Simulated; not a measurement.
**Run report: MgO₂, geometry relaxation (part 2 of 2)**

The same run, continued: MgO₂ (R-3m, 3 atoms in the cell); DFT PBEsol, scalar-relativistic, plane waves, PAW, PAW set soft_1, no spin polarisation; cutoff 520 eV, 12×12×12 k-mesh, Gaussian smearing of 0.02 eV. The structure derives from a Materials Project entry.

Geometry of the input (Å; fractional positions):
```
1.6048  0.9265  3.4940
-1.6048  0.9265  3.4940
0.0000  -1.8530  3.4940
Mg 0.0000  0.0000  0.0000
O  0.4288  0.4288  0.4288
O  0.5712  0.5712  0.5712
```

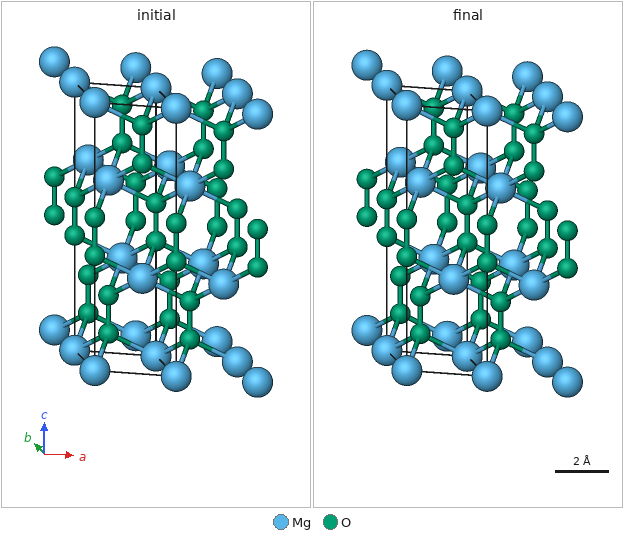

*Before (left) and after (right) the relaxation, at one scale (ball-and-stick view of the cell 3 times as large as that of the calculation, set on its symmetry axes, repeated 2 × 2 × 1, seen slightly off an axis).*

Over 3 geometry steps the energy falls by 6.2 meV per atom. The largest force component goes from 0.33 to 0.0025 eV/Å. Pressure: −4.83 GPa at the start and 0.00 GPa at the end. The largest moves relative to the cell, 0.004 Å, are those of O2 and O3. Mg stays in place. The drawn cell changes as follows: a = b 3.210 → 3.168 Å (−1.3 %), c 10.482 → 10.371 Å (−1.1 %); the volume changes by −3.6 %. Among the contacts that change: Mg1–O2 2.106 → 2.082 Å, O2–O3 1.493 → 1.469 Å. The space group stays R-3m (No. 166). A last SCF at the same geometry on a re-selected plane-wave basis shifts the energy by +0.1 meV per atom. (Atoms are counted from 1 in the order of the input.)

```
basis re-selected at this cell: Δ(F+E_penalty+E_count) = +1.964e-4 eV, ΔP = +0.004 GPa vs the last step (what re-selecting the basis moved, of the pressure what is left beyond the Pulay correction that the steps carried, after the strain that the cell walked since its last selection, with what the two solves' SCF thresholds leave and, on support functions, any second-order correction that the steps lacked; it is no measure of the basis error at this ecutwfc). This SCF's stress stands 2.96e-2 GPa from its target on what of the cell is left free (relax.cell.stress_tol is 5.00e-2 GPa) and its largest allowed force component is 2.51e-3 eV/Å (relax.f_tol is 5.00e-3 eV/Å): within both
SCF converged after 5 iterations
Free energy (F): -3033.676982 eV
Harris-Foulkes:  -3033.676982 eV  (|F-HF|=2.73e-12)
Internal energy: -3033.676982 eV  (E = F + TS)
E sigma→0 (E₀):  -3033.676982 eV
Fermi energy:    7.987052 eV
--- Per-component energies (eV) ---
  E_band       = -347.216274
  E_kinetic    = 407.492192
  E_local      = -2203.494127  (includes V_loc(G=0)·N_el)
  E_nonlocal   = 301.091138
  E_hartree    = 745.204669
  E_xc         = -168.123371
  E_vxc        = -216.084323  (∫ρ·V_xc dr)
  E_paw        = -602.345920  (= ΣΔE_a)
  E_vpaw       = -126.630809  (= ΣTr[D̂ρ^β])
  E_aug_tail   = 0.000390  (compensation charges beyond the density's cutoff)
  E_ewald      = -1513.631391
  E_core_change = 0.129438  (= ΣΔE_core)
  E_smearing   = -0.000000  (= −TS)
  E_closure    = 0.000000  (closes the sum)
  Σ components = -3033.676982   (vs F -3033.676982, Δ=0.00e0)
--- Forces (eV/Å), atoms counted from 1 ---
  atom   1  Mg    -0.00000000     0.00000000     0.00000000
  atom   2  O      0.00000000     0.00000000     0.00251436
  atom   3  O     -0.00000000    -0.00000000    -0.00251436
  max |Σ_I F_I| component: 9.25e-18 eV/Å
--- Stress (GPa, compression-positive) ---
       -0.008967       0.000000       0.000000
        0.000000      -0.008967       0.000000
        0.000000       0.000000       0.029561
  P = ⅓ Tr σ = 0.0039 GPa (0.039 kbar)
--- Band table (eV; the first three rows and the last of 189) ---
  k-point 0: bands = ["-66.3074", "-33.2715", "-33.2404", "-33.2404", "-14.9133", "-7.7370", "-1.2785", "3.2163", "3.2163", "5.8946", "5.8946", "11.3381", "11.8186", "18.9885", "20.6915"]
  k-point 1: bands = ["-66.3072", "-33.2711", "-33.2431", "-33.2409", "-14.8786", "-7.7598", "-1.2237", "3.0097", "3.1905", "5.8400", "5.8625", "11.5143", "11.9186", "19.0010", "20.7859"]
  k-point 2: bands = ["-66.3067", "-33.2701", "-33.2507", "-33.2425", "-14.7821", "-7.8218", "-1.0725", "2.4824", "3.1211", "5.7154", "5.7758", "11.6282", "12.5001", "19.0215", "19.6407"]
  k-point 188: bands = ["-66.3073", "-33.2766", "-33.2405", "-33.2405", "-14.3935", "-9.5070", "1.6186", "2.6791", "2.6791", "6.7428", "6.7428", "9.2311", "11.6025", "16.3631", "21.0328"]
--- Relaxed structure (4 steps of the walk, 4 accepted, 1 SCFs on fresh bases) ---
  F+E_penalty+E_count = -3033.67698243 eV   max|allowed force component| = 2.514e-3 eV/Å   (the final SCF, on the basis selected at the relaxed cell)
  cell:  # Å, volume = 30.0453 Å³
    - [1.5839843868767198, 0.9145138121554384, 3.4568788296765747]
    - [-1.5839843868767198, 0.9145138121554384, 3.4568788296765747]
    - [1.8899852992299885e-34, -1.8290276243108765, 3.4568788296765747]
  atoms:
    - { symbol: Mg, position: [-2.7582744456608736e-20, -2.758274445660868e-20, -2.7582744456608724e-20] }
    - { symbol: O, position: [0.42918403761298357, 0.42918403761298357, 0.42918403761298357] }
    - { symbol: O, position: [0.5708159623870163, 0.5708159623870163, 0.5708159623870163] }
```

Trajectory as extended XYZ (Å, eV, eV/Å), 5 frames, from step=1 to step=5:
```
3
Lattice="1.6048 0.9265 3.4940 -1.6048 0.9265 3.4940 0.0000 -1.8530 3.4940" Properties=species:S:1:pos:R:3:forces:R:3 step=1 energy=-3033.65861 pressure_GPa=-4.83
Mg    0.0000    0.0000    0.0000    0.0000   0.0000   0.0000
O     0.0000    0.0000    4.4945    0.0000   0.0000   0.3294
O     0.0000    0.0000    5.9874    0.0000   0.0000  -0.3294
3
Lattice="1.5987 0.9230 3.4638 -1.5987 0.9230 3.4638 0.0000 -1.8460 3.4638" Properties=species:S:1:pos:R:3:forces:R:3 step=2 energy=-3033.67133 pressure_GPa=-2.58
Mg    0.0000    0.0000    0.0000    0.0000   0.0000   0.0000
O     0.0000    0.0000    4.4552    0.0000   0.0000   0.1777
O     0.0000    0.0000    5.9363    0.0000   0.0000  -0.1777
3
Lattice="1.5833 0.9141 3.4551 -1.5833 0.9141 3.4551 0.0000 -1.8282 3.4551" Properties=species:S:1:pos:R:3:forces:R:3 step=3 energy=-3033.67715 pressure_GPa=0.18
Mg    0.0000    0.0000    0.0000    0.0000   0.0000   0.0000
O     0.0000    0.0000    4.4482    0.0000   0.0000   0.0180
O     0.0000    0.0000    5.9172    0.0000   0.0000  -0.0180
3
Lattice="1.5840 0.9145 3.4569 -1.5840 0.9145 3.4569 0.0000 -1.8290 3.4569" Properties=species:S:1:pos:R:3:forces:R:3 step=4 energy=-3033.67718 pressure_GPa=-0.00
Mg    0.0000    0.0000    0.0000    0.0000   0.0000   0.0000
O     0.0000    0.0000    4.4509    0.0000   0.0000   0.0026
O     0.0000    0.0000    5.9197    0.0000   0.0000  -0.0026
3
Lattice="1.5840 0.9145 3.4569 -1.5840 0.9145 3.4569 0.0000 -1.8290 3.4569" Properties=species:S:1:pos:R:3:forces:R:3 step=5 energy=-3033.67698 pressure_GPa=0.00
Mg    0.0000    0.0000    0.0000    0.0000   0.0000   0.0000
O     0.0000    0.0000    4.4509    0.0000   0.0000   0.0025
O     0.0000    0.0000    5.9197    0.0000   0.0000  -0.0025
```

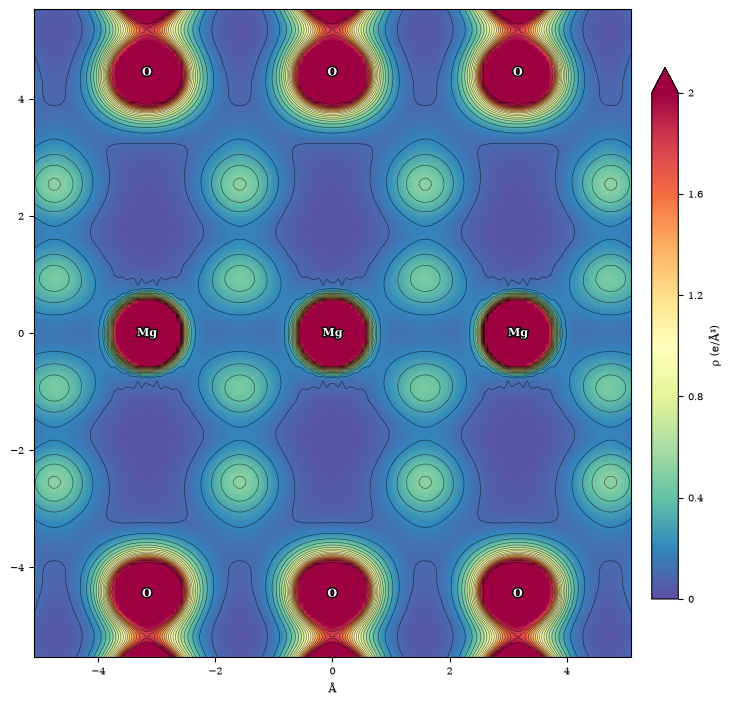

*Valence charge density (pseudo) on the (100) plane of the conventional cell.*

The section cuts through Mg and O sites. Away from the nuclei the density in this plane falls to 0.02 e/Å³ at its lowest. The plotted fields are those of the smooth pseudo-waves, so they aren't physical inside the PAW spheres.

Results in brief:

| quantity | value |
| --- | --- |
| outcome | converged |
| space group (tolerance 0.01 Å) | R-3m (166) |
| electrons treated | 22 |
| free energy | −3033.6770 eV |
| Fermi energy | 7.987 eV |
| gap on the k-point mesh | 2.49 eV |
| pressure | 0.00 GPa |
| final volume | 30.05 Å³ |
| largest force (length of the vector) at the end | 0.003 eV/Å |
| final cell | a = 3.911 Å, b = 3.911 Å, c = 3.911 Å, α = 47.78°, β = 47.78°, γ = 47.78° |
| hardware | 2 threads of Arm Neoverse N1, 98 GiB of memory available, shared host |
| wall time | 32 s (CPU time 63 s) |
| peak memory | 0.4 GiB |

Notes:

Warnings of the run: the PAW datasets were made with another functional.
